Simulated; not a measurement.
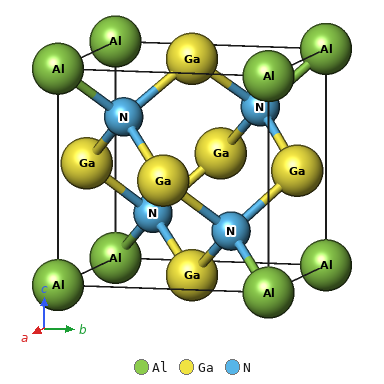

System: AlGa₃N₄, space group P-43m (No. 215). The picture shows the cell.

The given structure:
```xyz
8
Lattice="4.4676 0.0000 0.0000 0.0000 4.4676 0.0000 0.0000 0.0000 4.4676" Properties=species:S:1:pos:R:3 pbc="T T T"
Al    0.0000    0.0000    0.0000
Ga    2.2338    2.2338    0.0000
Ga    2.2338    0.0000    2.2338
Ga    0.0000    2.2338    2.2338
N     3.3732    3.3732    1.0944
N     3.3732    1.0944    3.3732
N     1.0944    3.3732    3.3732
N     1.0944    1.0944    1.0944
```

Method: all atoms of one element of a crystal moved along a line, all else fixed, by plane-wave density functional theory with PAW datasets, free energies less that of the undisturbed cell; scalar-relativistic. Level: PBEsol, no spin polarisation.

- wave cutoff: 420 eV
- k mesh: 6×6×6
- occupations: Gaussian
- smearing width: 0.05 eV
- k shift: (0, 0, 0) (mesh steps)
- start: relaxed
- moved element: Ga
- direction: (0.7071, −0.7071, 0) (Cartesian unit vector)

The points at displacement −0.075, −0.025, 0.05 and 0.1 follow from computed ones by symmetry.

Predict the energy change against displacement. The displacement takes the values −0.1000, −0.0750, −0.0500, −0.0250, 0.0000, 0.0125, 0.0250, 0.0375, 0.0500, 0.0625, 0.0750, 0.0875, 0.1000 Å.

The energy rises on both sides of the starting structure, which is therefore the lowest of these points. The energy change is 0.2127 eV/cell at displacement −0.1000 Å and 0.2127 eV/cell at 0.1000 Å; the lowest computed point is at displacement 0.0000 Å (0.0000 eV/cell), in a single well. The harmonic force constant k (E = k x²/2 near the start) is 42.2 eV/Å².

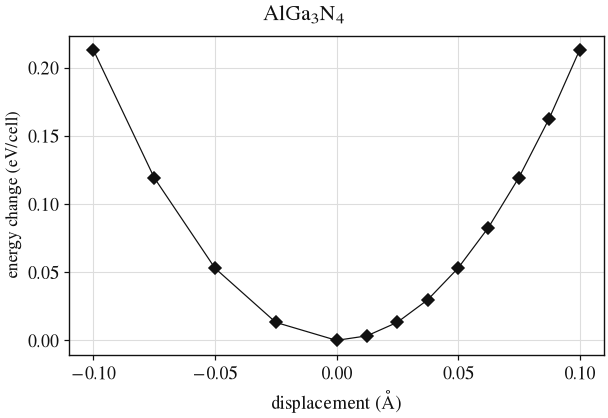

Time and hardware: 9 of the runs behind this (PBEsol single point; inputs of 8 atoms) took 7.3 to 31 s of wall time each (median 23 s), on 2 threads of Arm Neoverse N1 or Intel Xeon at 2.5 GHz (Skylake/Cascade Lake). Launch command: `dft run input.yaml --threads 2 --pin off --max-ram 5120MiB --backend cpu --events-out ev --progress --plain --runs-dir out`. The hosts were shared, so the times are rough. The program was a development build.
